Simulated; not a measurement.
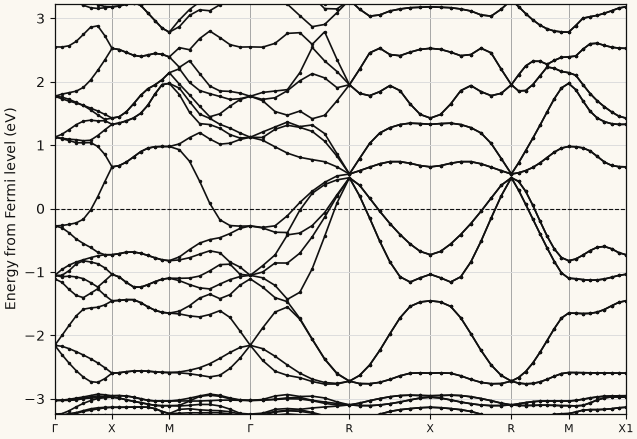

Write a caption that states what the plot shows.

Band structure of BaGePt, space group P2_13, 12 atoms in the cell. Method: DFT with r2SCAN, PAW plane waves, no spin polarisation, 5×5×5 k mesh, 500 eV cutoff, Fermi-Dirac smearing of 0.1 eV. Energies are counted from the Fermi level. The path runs straight from each named point to the next.

A metal: 5 bands cross the Fermi level along this path. Bands cross the Fermi level on Γ–X, M–Γ, Γ–R, R–X, X–R and R–M, and not on X–M and M–X1. At Γ the nearest levels lie 0.28 eV below and 1.12 eV above the Fermi level.

Spin-orbit coupling is left out, which matters for Pt.

Time and hardware: the run behind this (12 atoms in its input) took 3.5 min (wall time) on one thread (processor not recorded). The program was a development build.
